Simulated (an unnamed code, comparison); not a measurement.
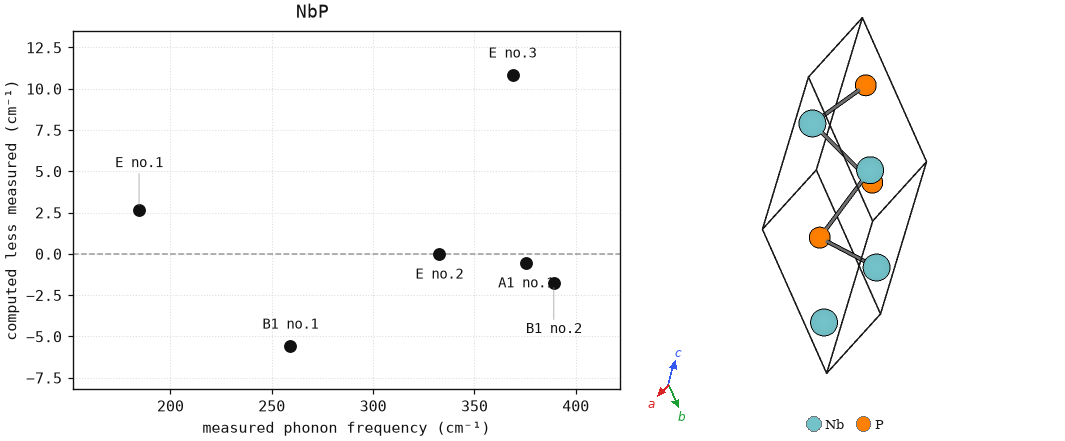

The figure shows the comparison of calculated and measured values of the phonon frequency for NbP, space group I4_1md (No. 109). The deviations are plotted against the measured values. The cell is drawn beside the plot.

Structure:
```
CELL_PARAMETERS angstrom
-1.67492 1.67492 5.74011
1.67492 -1.67492 5.74011
1.67492 1.67492 -5.74011
ATOMIC_POSITIONS crystal
Nb 0.74988 0.74988 0.00000
Nb 0.49988 0.99988 0.50000
P 0.33275 0.33275 0.00000
P 0.08275 0.58275 0.50000
```

How it was computed, with the unnamed code: density functional and related methods for the ideal system with static nuclei, beside a published experiment.

| setting | value |
| --- | --- |
| measurement temperature | 300 K |
| method | PBEsol |
| wave cutoff | 420 eV |
| k mesh | 18x18x18 |

The measurement: polarized micro-Raman; bulk crystal.

Where a cell is printed it is the start; the values come from the cell relaxed at the level named.

**How well does the calculation follow the measurement?**

The mean deviation, computed less measured, is 0.9 cm⁻¹ and the mean absolute deviation 3.6 cm⁻¹.

**Which value is missed most?**

The largest miss is that of E no.3: 379.7 computed against 368.8 cm⁻¹ measured.

Notes kept with the whole set of runs made for this paper; some concern runs or levels that aren't shown here:
- Warning in the output of PBE, cutoff lowered to 240 eV gamma on 18×18×18: Warning: basis.ecutwfc = 240 eV is below the records' recommended 420 eV, and the density's cutoff is lower with it unless basis.ecutrho_ratio is high enough to keep the records' density cutoff: compare with a run at a higher cutoff
- The crystal is metallic or has a gap under 0.25 eV in these runs, so it is treated with smearing and without the long-range dipole term; phonons and elastic constants depend on mesh and smearing, which were not converged separately.
- The levels marked 'coarse k mesh' or 'cutoff lowered' are unconverged on purpose, to show what the saving costs.
- The runs used are flagged as follows: the cutoff lies below the one recommended for the datasets (PBE, cutoff lowered to 240 eV gamma on 18×18×18).

Run times: 13 of the runs behind this (unnamed code) took 17 s to 18 min of wall time each (median 4.8 min), on 1 to 4 threads of various AMD EPYC, Arm Neoverse and Intel Xeon processors. Of these: PBEsol cell relaxation (4 atoms), 2.4 min on 2 threads; PBE cell relaxation (3 runs, 4 atoms), 17 s to 3.1 min each on 1 to 2 threads; PBEsol phonon run, 7.5 min on 2 threads; PBE phonon run (3 runs), 7 to 18 min each on 1 to 2 threads; PBE+D3(BJ) cell relaxation (4 atoms), 10 min on 2 threads. The times give a sense of scale, and aren't a controlled comparison. The hosts were shared with other jobs. The unnamed code was a development build.
